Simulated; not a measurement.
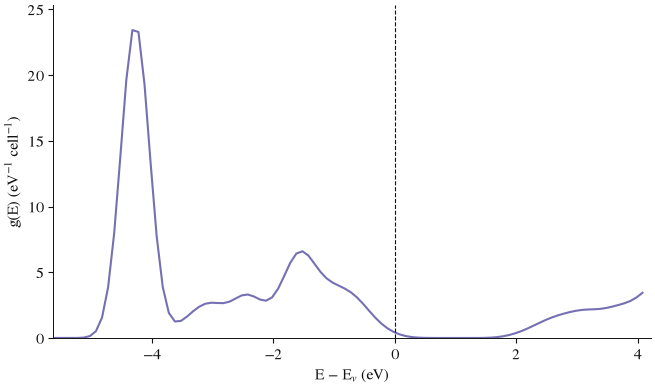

Density of states of RbLuSe$_{2}$, space group R-3m (No. 166), 4 atoms in the primitive cell, relaxed with r2SCAN (a = 4.141 Å, c = 23.792 Å (hexagonal axes)). PBE, built-in PAW set, no spin polarisation, no spin-orbit coupling, 8×8×8 k mesh, 420 eV cutoff, Fermi-Dirac smearing of 0.02 eV. Energies are counted from the top of the valence band. The DOS curve is built from the levels of the k mesh with Gaussians 0.55 eV wide, which also blur the band edges; ripples of that width can come from the mesh.

There is a gap; over the k points computed it is 1.95 eV (indirect; the smallest direct gap on the k mesh is 2.60 eV). Within the window shown, the tallest peak of the filled states lies 4.3 eV under the valence-band top, at about 23 states per eV and cell.

Spin-orbit coupling is left out, which matters for Lu and Se. LDA, GGA and most meta-GGA functionals understate gaps. Semilocal functionals put the filled 4f levels of Lu too high.

The PBE band structure behind this (4 atoms in its input) took 9.8 s of wall time on 2 threads of Intel Xeon Platinum 8488C (Sapphire Rapids). Command: `dft run input.yaml --threads 2 --pin off --max-ram 2211MiB --backend cpu --events-out ev --progress --plain --runs-dir out`. The host was shared, and the program was a development build.
